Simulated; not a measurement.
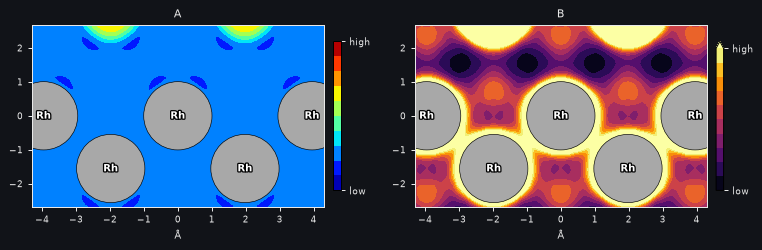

Rh: 2 fields on the (110) plane of the conventional cell, with unlabelled colour scales. Grey discs cover the atomic cores.

Space group P6₃/mmc; a cell that goes back to a database of computed crystals (as listed there, or changed since), not necessarily the ambient phase; computed pressure about 49 GPa in this cell; computed without spin polarisation; PAW files of the earlier set (soft_1).

Theory: DFT PBE, scalar-relativistic, plane waves, PAW.

Q: Which field does each panel show? The fields are: electron localisation function and valence pseudo-density.

A: Panel A: electron localisation function. Panel B: valence pseudo-density. From the grid: Rh–Rh (2.52 Å): the density is about 0.51 e/Å³ at the midpoint; the ELF is about 0.30 at the midpoint (no shared electron pair shows on this line).

Run time: the PBE single point behind this (2 atoms in its input) needed 4.1 s (wall time) on one thread of AMD EPYC 9R45 (Zen 5), with a peak memory of 0.46 GiB. The host was shared with other jobs. The program was a development build.
